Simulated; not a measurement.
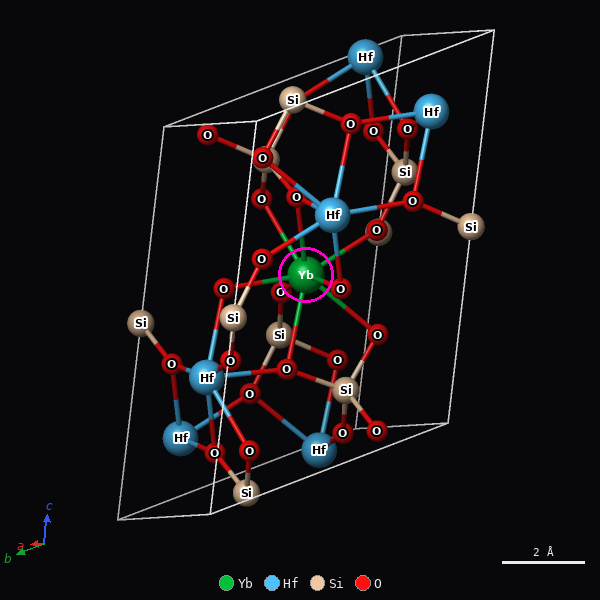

Figure: ball-and-stick view from a general direction. The outline marks the supercell. The host is HfSiO$_{4}$, in a cell of 36 sites, and the cell carries a charge of -1. A ring marks the defect's site.

Question: Name the defect and give its surroundings.

Answer: Ytterbium on a hafnium site (a substitutional impurity). It is bonded to eight O at about 2.2 to 2.4 Å. Not all metal-metal contacts are counted.

The atoms were relaxed in the host's cell with DFT PBE+U, scalar-relativistic, plane waves, PAW.

Time and hardware: the PBE+U relaxation behind this (36 atoms in its input) took 45 s (wall time) on 8 threads of Arm Neoverse V2, with a peak memory of 2.9 GiB. The machine was shared, so the time is rough. The program was a development build.
